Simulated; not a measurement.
**Band-structure calculation of Ca₃BiN**

Ca₃BiN (Pm-3m, 5 atoms in the cell), computed with DFT, r2SCAN, plane waves, PAW, no spin polarisation.

The structure derives from a Materials Project entry. The geometry comes from this level: r2SCAN (a point of a series of strains). It belongs to a series of runs on one base structure; here: hydrostatic strain -4.0%. Figures and captions count atoms from 1; the log counts them from 0 in places.

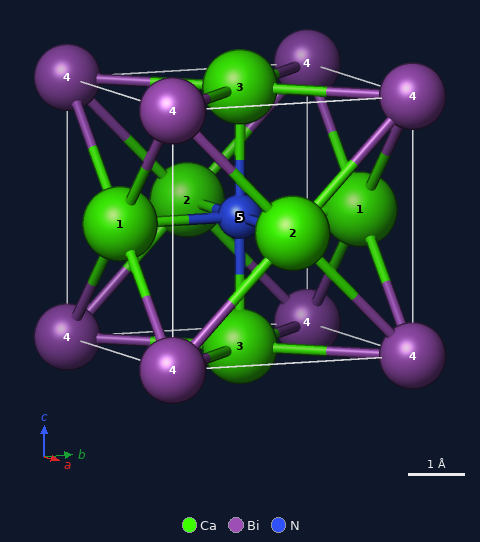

Figure 1. The structure as given in the input (ball-and-stick view of the cell of the calculation, seen slightly off an axis; atoms are numbered from 1 in the order of the input). An atom can appear more than once, as a periodic image.

Input file:
```yaml
crystal:
  lattice:
    - [4.6894686022, 0.0, 0.0]
    - [0.0, 4.6894686022, 0.0]
    - [0.0, 0.0, 4.6894686022]
  atoms:
    - { symbol: Ca, position: [0.5, 0.0, 0.5] }
    - { symbol: Ca, position: [0.0, 0.5, 0.5] }
    - { symbol: Ca, position: [0.5, 0.5, 0.0] }
    - { symbol: Bi, position: [0.0, 0.0, 0.0] }
    - { symbol: "N", position: [0.5, 0.5, 0.5] }
kpoints:
  mp_grid: { grid: [6, 6, 6] }
  band_path:
    path: [[0.0, 0.0, 0.0], [0.0, 0.5, 0.0], [0.5, 0.5, 0.0], [0.5, 0.5, 0.5]]
    npoints: 1
hamiltonian:
  xc: r2scan
scf:
  occupations: { method: fixed }
  n_extra_bands: 5
output:
  forces: true
  stress: true
  eigenvalues: true
```

Launch command:
```bash
dft run input.yaml --threads 4 --pin off --max-ram 4608MiB --backend cpu --events-out ev --progress --plain --runs-dir out
```

What the program printed:
```
scf.n_extra_bands = 5 over 25 filled bands (N_el = 50.0): the run solves 30 bands
Engine: dft, aarch64-unknown-linux-gnu
Pseudopotentials: kind: paw
Pseudopotential: Ca, paw, valence charge 10, recommended cutoff 500 eV (meta_gga), Ca.paw
Pseudopotential: Bi, paw, valence charge 15, recommended cutoff 500 eV (meta_gga), Bi.paw
Pseudopotential: N, paw, valence charge 5, recommended cutoff 500 eV (meta_gga), N.paw
Functional definition: r2SCAN
  parameter k0 = 0.174
  parameter k1 = 0.065
  parameter a1 = 4.9479
  exchange = r2scan_x(k0 = k0, k1 = k1, a1 = a1)
  correlation = r2scan_c
Crystal: 5 atoms, lattice volume = 103.127 Å³
Basis set: ecut = 500 eV, 2601 PW (Γ), exchange–correlation on 144×144×144 points (64 copies of the dense FFT grid, shifted against one another)
Bands: 30, of which v1, the nominal top of the filled ones, is band 25 counted from 1 (24 counted from 0)
Symmetry: 48 space group operations
Space group: Pm-3m (ITA 221), of the structure as read, at distance tolerance 4.7e-5 Å
k-points: 20 of 216
Non-local potential: Ca, projectors of the file, l = 0: 3, l = 1: 2, l = 2: 2
Non-local potential: Bi, projectors of the file, l = 0: 2, l = 1: 2, l = 2: 2, l = 3: 2
Non-local potential: N, projectors of the file, l = 0: 2, l = 1: 2, l = 2: 1
PAW form: soft (Blöchl's): semilocal exchange-correlation on the pseudo side does not see the compensation charge
PAW frozen core: Ca, regenerated for the run's functional (the file was generated under x = pbe(κ = 0.804, μ = 0.2195149727645171), c = pbe(β = 0.06672455060314922))
PAW frozen core: Bi, regenerated for the run's functional (the file was generated under x = pbe(κ = 0.804, μ = 0.2195149727645171), c = pbe(β = 0.06672455060314922))
PAW frozen core: N, regenerated for the run's functional (the file was generated under x = pbe(κ = 0.804, μ = 0.2195149727645171), c = pbe(β = 0.06672455060314922))
PAW one-centre angular grid: Ca, 302 points (default); XC on 160 Gauss nodes
PAW one-centre angular grid: Bi, 590 points (default); XC on 160 Gauss nodes
PAW one-centre angular grid: N, 302 points (default); XC on 160 Gauss nodes
Initial density: superposition of atomic densities (neutral atoms: chi_scale 0, normalization atom), corrected by the library's trained network
Initial wavefunctions: pseudopotential atomic-orbital guess
Functional: x = r2scan, c = r2scan; τ floored in thin density (d = 2e-4 eV/Å³)
SCF iter   1: F=—  HF=-18266.379726 eV  |F-HF|=—  |Δ(HF+E_count)|=         —  Δρ=7.74e-3  dr2=9.32e-2  dr2_τ=1.13e-1  ethr=1.77e-3  ⟨swp⟩=4.7  Hψ=2217  notcnv=0  defer=47
preconditioner: auto → Resta (q_TF=auto, 2.418 Å⁻¹)  ε∞=2.7  [insulator: Δε(μ)=0.628 eV  Ē_g=18.814 eV  n_scr=26 (ndim 8)  ℏωp=24.3 eV  f_vac=0.000  ε∞_Penn≈2.7]
SCF iter   2: F=—  HF=-18266.618537 eV  |F-HF|=—  |Δ(HF+E_count)|=   2.39e-1  Δρ=3.88e-3  dr2=1.38e-2  dr2_τ=1.88e-3  ethr=1.86e-4  ⟨swp⟩=2.4  Hψ=1153  notcnv=0  defer=52
SCF iter   3: F=—  HF=-18266.617423 eV  |F-HF|=—  |Δ(HF+E_count)|=   1.11e-3  Δρ=1.37e-3  dr2=2.37e-3  dr2_τ=3.34e-4  ethr=2.77e-5  ⟨swp⟩=2.2  Hψ=792  notcnv=0  defer=54
SCF iter   4: F=—  HF=-18266.617466 eV  |F-HF|=—  |Δ(HF+E_count)|=   4.27e-5  Δρ=5.74e-4  dr2=2.63e-4  dr2_τ=4.20e-5  ethr=4.74e-6  ⟨swp⟩=2.0  Hψ=784  notcnv=0  defer=56
SCF iter   5: F=—  HF=-18266.617486 eV  |F-HF|=—  |Δ(HF+E_count)|=   2.06e-5  Δρ=1.45e-4  dr2=2.53e-5  dr2_τ=1.95e-6  ethr=5.26e-7  ⟨swp⟩=2.0  Hψ=753  notcnv=0  defer=45
SCF iter   6: F=—  HF=-18266.617510 eV  |F-HF|=—  |Δ(HF+E_count)|=   2.32e-5  Δρ=2.37e-5  dr2=7.71e-7  dr2_τ=1.13e-7  ethr=5.06e-8  ⟨swp⟩=2.0  Hψ=753  notcnv=0  defer=27
SCF iter   7: F=—  HF=-18266.617510 eV  |F-HF|=—  |Δ(HF+E_count)|=   5.28e-8  Δρ=9.78e-6  dr2=1.46e-7  dr2_τ=3.84e-9  ethr=2.00e-10  ⟨swp⟩=12.6  Hψ=3784  notcnv=0
SCF iter   8: F=-18266.617510 eV  HF=-18266.617510 eV  |F-HF|=1.40e-8  |Δ(HF+E_count)|=   1.42e-8  Δρ=3.54e-6  dr2=2.15e-8  dr2_τ=7.52e-10  ethr=2.00e-10  ⟨swp⟩=4.3  Hψ=1805  notcnv=0
SCF 1 converged in 8 iterations: F = -18266.617510 eV  dr2 = 2.15e-8
  greatest PAW one-centre occupation: 0.995 electrons in one spin orbital (limit 2), on the Ca atom at site 1 (counted from 0), in its partial waves of l = 0
```

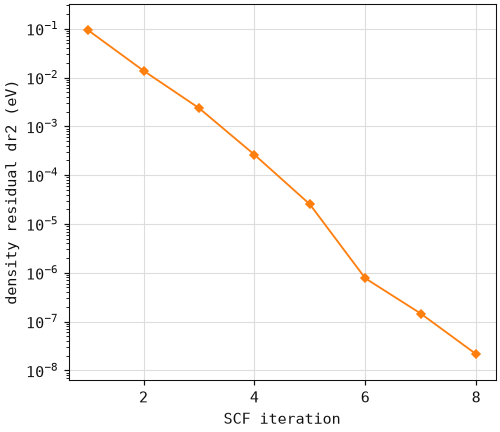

Figure 2. Convergence of the self-consistent field: density residual dr2 against the SCF iteration. The residual falls at every step.

```
NSCF: frozen V_eff on 4 k-points
SCF converged after 8 iterations
Free energy (F): -18266.617510 eV
Harris-Foulkes:  -18266.617510 eV  (|F-HF|=1.40e-8)
Internal energy: -18266.617510 eV  (E = F + TS)
E sigma→0 (E₀):  -18266.617510 eV
Fermi energy:    10.637623 eV
--- Per-component energies (eV) ---
  E_band       = -417.234150
  E_kinetic    = 1281.468625
  E_local      = -3486.053100  (includes V_loc(G=0)·N_el)
  E_nonlocal   = 793.481051
  E_hartree    = 1136.774076
  E_xc         = -615.828629
  E_vxc        = -829.563375  (∫ρ·V_xc dr)
  E_paw        = -13410.356461  (= ΣΔE_a)
  E_vpaw       = -500.603011  (= ΣTr[D̂ρ^β])
  E_aug_tail   = -0.000292  (compensation charges beyond the density's cutoff)
  E_vtau       = 50.485337  (kinetic-family band-sum trace: ∫τ·v_τ [+ j·A + Jᵃ·Aᵃ] dr)
  E_ewald      = -3966.286766
  E_core_change = 0.183987  (= ΣΔE_core)
  E_smearing   = -0.000000  (= −TS)
  E_closure    = -0.000000  (closes the sum)
  Σ components = -18266.617510   (vs F -18266.617510, Δ=0.00e0)
--- Forces (eV/Å), atoms counted from 1 ---
  atom   1  Ca     0.00000000    -0.00000000     0.00000000
  atom   2  Ca     0.00000000     0.00000000     0.00000000
  atom   3  Ca    -0.00000000     0.00000000     0.00000000
  atom   4  Bi    -0.00000000     0.00000000     0.00000000
  atom   5  N      0.00000000    -0.00000000     0.00000000
  max |Σ_I F_I| component: 3.31e-29 eV/Å
--- Stress (GPa, compression-positive) ---
        9.403783      -0.000000       0.000000
        0.000000       9.403783      -0.000000
        0.000000       0.000000       9.403783
  P = ⅓ Tr σ = 9.4038 GPa (94.038 kbar)
--- Band table (eV; the first three rows and the last of 20) ---
  k-point 0: bands = ["-31.3141", "-31.1929", "-31.1929", "-12.0039", "-12.0039", "-12.0039", "-11.9977", "-11.9977", "-11.7478", "-11.7478", "-11.7478", "-11.5139", "-11.5139", "-11.5139", "-11.1550", "-11.1550", "-11.1550", "-2.8713", "-0.6265", "9.0457", "9.0457", "9.0457", "10.6376", "10.6376", "10.6376", "11.1685", "11.1685", "12.3776", "12.3776", "12.3776"]
  k-point 1: bands = ["-31.3068", "-31.1999", "-31.1928", "-12.0307", "-12.0307", "-12.0123", "-12.0039", "-11.9957", "-11.7313", "-11.7112", "-11.7112", "-11.5107", "-11.5107", "-11.5015", "-11.2049", "-11.1670", "-11.1670", "-2.7492", "-0.5435", "8.3448", "9.0349", "9.0349", "9.6554", "10.2011", "10.2011", "11.3889", "11.8985", "12.4852", "13.0626", "13.0626"]
  k-point 2: bands = ["-31.2882", "-31.2181", "-31.1925", "-12.0732", "-12.0732", "-12.0397", "-12.0037", "-11.9917", "-11.6843", "-11.6354", "-11.6354", "-11.5179", "-11.5179", "-11.4785", "-11.3173", "-11.1909", "-11.1909", "-2.4941", "-0.3676", "7.3108", "8.6627", "9.0434", "9.0434", "9.6300", "9.6300", "11.9456", "12.7533", "12.7633", "14.2954", "14.2954"]
  k-point 19: bands = ["-31.2316", "-31.2316", "-31.2316", "-12.0196", "-12.0058", "-12.0058", "-12.0058", "-11.9842", "-11.9842", "-11.7880", "-11.7880", "-11.7880", "-11.3614", "-11.3614", "-11.3614", "-11.0264", "-11.0264", "-1.4610", "-0.1288", "7.5614", "7.5614", "7.5614", "8.2731", "8.2731", "8.2731", "13.1530", "13.1530", "13.1530", "14.5237", "14.5237"]
```

File bands.tsv:
```
# k_distance	band_0	band_1	band_2	band_3	band_4	band_5	band_6	band_7	band_8	band_9	band_10	band_11	band_12	band_13	band_14	band_15	band_16	band_17	band_18	band_19	band_20	band_21	band_22	band_23	band_24	band_25	band_26	band_27	band_28	band_29
# fermi_ev = 10.637623
# lock_threshold_ev = 1e-6
# [0, 0, 0] at k_distance = 0.000000
# [0, 0.5, 0] at k_distance = 0.669925
# [0.5, 0.5, 0] at k_distance = 1.339850
# [0.5, 0.5, 0.5] at k_distance = 2.009775
# levels_relative_to = fermi_ev
# free_energy_ev = -18266.617510
# largest_residual_norms_ev = 3.157e-4 2.639e-4 4.563e-4 2.542e-4 3.450e-4 3.293e-4 3.070e-4 2.413e-4 5.426e-4 2.980e-4 3.164e-4 3.652e-4 2.799e-4 2.957e-4 3.006e-4 2.543e-4 3.006e-4 1.793e-3 1.373e-3 1.636e-3 1.980e-3 2.450e-3 1.743e-3 2.065e-3 2.057e-3 3.071e-4 9.306e-4 9.907e-4 9.739e-4 1.720e-3
0.000000	-41.951700	-41.830501	-41.830501	-22.641540	-22.641540	-22.641540	-22.635305	-22.635305	-22.385448	-22.385448	-22.385448	-22.151534	-22.151534	-22.151534	-21.792660	-21.792660	-21.792660	-13.508893	-11.264169	-1.591890	-1.591890	-1.591890	0.000000	0.000000	0.000000	0.530856	0.530856	1.739936	1.739936	1.739936
0.669925	-41.911010	-41.870263	-41.830026	-22.728795	-22.728795	-22.690159	-22.641281	-22.627262	-22.283460	-22.202166	-22.202166	-22.195646	-22.195646	-22.105468	-22.025611	-21.840070	-21.840070	-12.997837	-10.911824	-3.749160	-2.380622	-1.539733	-1.539733	-1.277940	-1.277940	1.698672	2.330361	2.968642	3.337202	3.697885
1.339850	-41.870351	-41.869647	-41.869647	-22.714687	-22.714687	-22.700219	-22.658051	-22.638750	-22.366249	-22.337795	-22.218201	-22.218201	-22.120413	-22.120413	-21.980648	-21.933342	-21.664899	-12.536777	-10.720393	-3.727955	-3.727955	-1.925720	-1.925720	-1.764213	-1.579891	2.909318	3.235824	3.235824	3.415361	3.415361
2.009775	-41.869203	-41.869203	-41.869203	-22.657211	-22.643379	-22.643379	-22.643379	-22.621859	-22.621859	-22.425649	-22.425649	-22.425649	-21.999022	-21.999022	-21.999022	-21.664070	-21.664070	-12.098600	-10.766438	-3.076216	-3.076216	-3.076216	-2.364477	-2.364477	-2.364477	2.515420	2.515420	2.515420	3.886127	3.886127
```

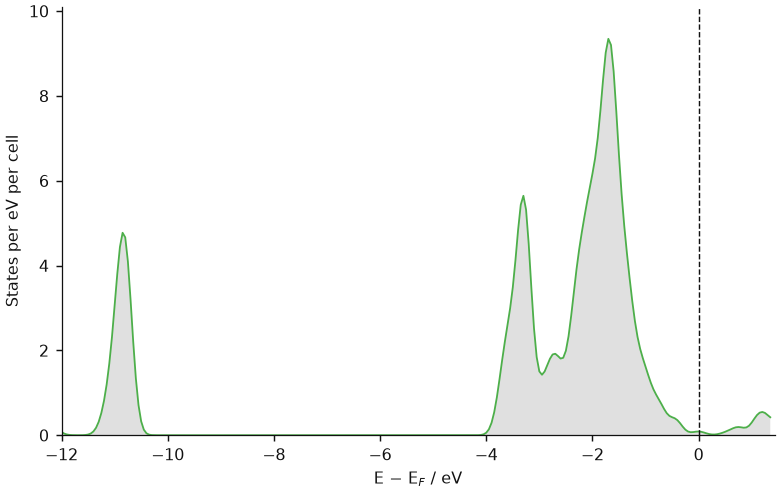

Figure 3. Density of states (the curve is built from the levels of the k mesh with Gaussians 0.3 eV wide, which also blur the band edges), with energies from the Fermi level. The curves stop near 1.4 eV above the Fermi level, where the computed bands end. Small ripples come from the finite k-point mesh.

Summary:

- outcome: converged
- space group (tolerance 0.01 Å): Pm-3m (221)
- electrons treated: 50
- free energy: −18266.6175 eV
- Fermi energy: 10.638 eV
- gap on the k-point mesh: 0.53 eV
- pressure: 9.40 GPa
- largest force (length of the vector): under 0.001 eV/Å
- hardware: 4 threads of Arm Neoverse V1, 24 GiB of memory available, shared host
- wall time: 5.6 s (CPU time 14 s)
- peak memory: 0.62 GiB

Remarks:

Spin–orbit coupling is left out, which matters for Bi. The cell is under a pressure of 9.4 GPa at this level, so it is not at its volume of zero pressure.
